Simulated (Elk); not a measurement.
**Energy of AgI along an even scaling of the cell**

System: AgI (Fm-3m, 2 atoms in the cell).
Method: Kohn-Sham DFT of a periodic cell, PBEsol, APW+lo converged, no spin polarisation (Elk 11.2.3 (patched build)).

The 7 runs differ only in the geometry, by an even scaling of the cell at fixed fractional positions. The structure derives from a Materials Project entry.

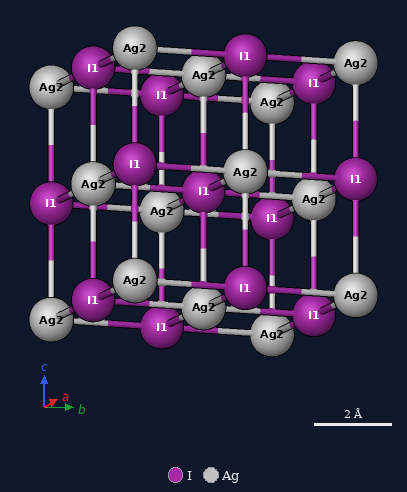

Figure 1. The structure of run 4 (ball-and-stick view of the cell 4 times as large as that of the calculation, set on its symmetry axes, seen at an oblique angle; atoms are numbered from 1 in the order of the input). An atom can appear more than once, as a periodic image.

**Input of run 4**
```
tasks
  0

xctype
  22

rgkmax
  10.0

gmaxvr
  20.0

lmaxapw
  10

lmaxo
  8

nrmtscf
  1.5

nxlo
  2

lorbcnd
  .true.

nempty
  8

epspot
  1e-06

epsengy
  1e-05

maxscl
  120

stype
  3

swidth
  0.001837466

tforce
  .true.

sppath
  './'

avec
  0.00000000000 5.82886023141 5.82886023141
  5.82886023141 0.00000000000 5.82886023141
  5.82886023141 5.82886023141 0.00000000000

atoms
  2
  'I.in'
  1
  0.5000000000 0.5000000000 0.5000000000   0.000 0.000 0.000
  'Ag.in'
  1
  0.0000000000 0.0000000000 0.0000000000   0.000 0.000 0.000

ngridk
  8 8 8
```

Command:
```bash
OMP_NUM_THREADS=2 elk
```

Lattice vectors (Å) and fractional positions of run 4:
```
   0.000000    3.084500    3.084500
   3.084500    0.000000    3.084500
   3.084500    3.084500    0.000000
I   0.500000  0.500000  0.500000
Ag  0.000000  0.000000  0.000000
```

Run 3 has the same physical settings and fractional positions; its lattice vectors (Å) are:
```
   0.000000    3.063798    3.063798
   3.063798    0.000000    3.063798
   3.063798    3.063798    0.000000
```

**Results, with one run withheld**

| run | volume per atom (Å³) | free energy per atom, from the lowest run given (meV) | gap on the mesh (eV) |
| --- | --- | --- | --- |
| 1 | 27.586 | 0.00 | 0.46 |
| 2 | 28.173 | 6.09 | 0.52 |
| 3 | 28.759 | ? | ? |
| 4 | 29.346 | 25.93 | 0.63 |
| 5 | 29.933 | 39.05 | 0.68 |
| 6 | 30.520 | 53.96 | 0.72 |
| 7 | 31.107 | 70.31 | 0.77 |

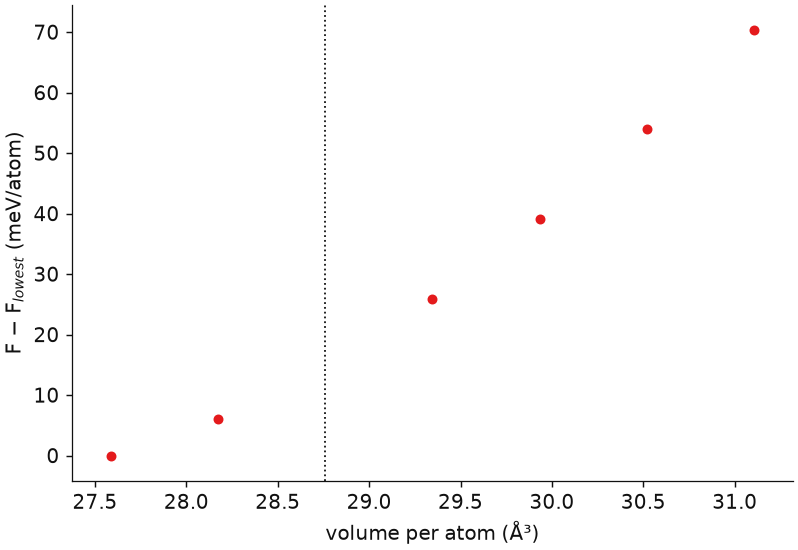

Figure 2. Free energy per atom of the runs given; the dotted line marks run 3.

Estimate the energy of run 3 from the others.

A cubic polynomial in V^(−2/3) (the Birch–Murnaghan form), fitted to the 6 runs given, misses them by at most 0.02 meV per atom. With x = V^(−2/3) − 0.10498 Å⁻², it reads F = 27.054 − 8835.5 x + 6.1573e+05 x² + 4.3606e+06 x³ (meV per atom). At run 3 it gives 14.83 meV per atom, and the run itself gives 14.84. The fit has no minimum inside this range. The gap on the mesh goes, without turning, from 0.46 eV in run 1 to 0.77 eV in run 7; run 3 has 0.57 eV. These are gaps of this functional on this mesh, which can miss the band edges; they aren't the measured gap.

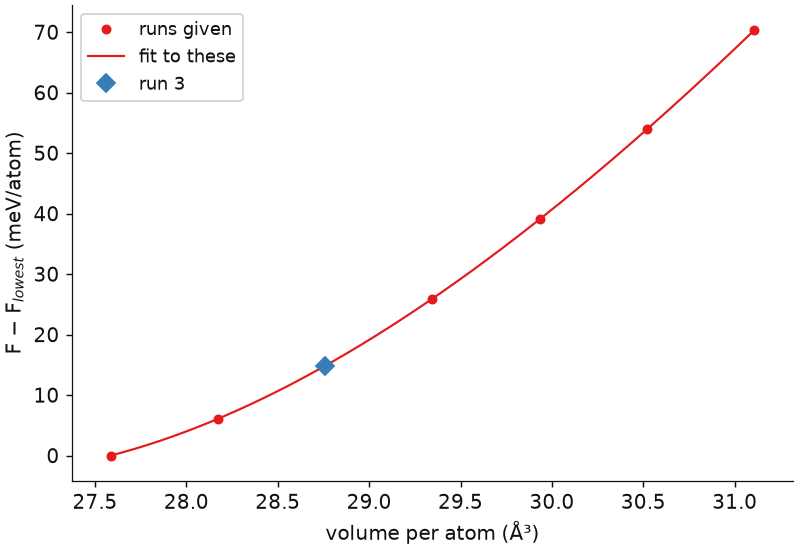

Figure 3. The fit and the withheld run.

**End of the output (run 3)**
```
[...]
 core                        :    64.00000000
 valence                     :    36.00000000
 interstitial                :    3.309360330
 muffin-tins (core leakage)
  species : 1 (I)
   atom 1                    :    50.90319980     (  0.1998782725E-03)
  species : 2 (Ag)
   atom 1                    :    45.78743987     ( -0.1153528263E-05)
 total in muffin-tins        :    96.69063967
 total calculated charge     :    99.99977617
 total charge                :    100.0000000
 error                       :   0.2238336015E-03

┌──────────────────────────────┐
│ Self-consistent loop stopped │
└──────────────────────────────┘

Warning : core states of species 1 leak from the muffin-tin :   0.1998782725E-03

Wrote STATE.OUT

Warning : forces can be off the total's slope at a low rgkmax or by a GGA

Forces :
 species :    1 (I)
  atom :    1
   Hellmann-Feynman          :    -0.00000000    0.00000000    0.00000000
   IBS                       :     0.00000000   -0.00000000   -0.00000000
   total force               :    -0.00000000   -0.00000000   -0.00000000
   total magnitude           :     0.00000000
 species :    2 (Ag)
  atom :    1
   Hellmann-Feynman          :     0.00000000   -0.00000000    0.00000000
   IBS                       :     0.00000000    0.00000000   -0.00000000
   total force               :     0.00000000    0.00000000    0.00000000
   total magnitude           :     0.00000000
```

Warnings of the run: core states of species 1 leak from the muffin-tin; forces can be off the total's slope: 2 to 8 per cent in diamond at rgkmax 7 and under, 4e-4 Ha/bohr in iron by PBE: check them with a larger rgkmax.

Timing: 7 timed runs behind this (PBEsol equation of state; inputs of 2 atoms) took 38 to 43 s of wall time each (median 42 s), on 2 threads of Arm Neoverse V2. The hosts were shared with other jobs.
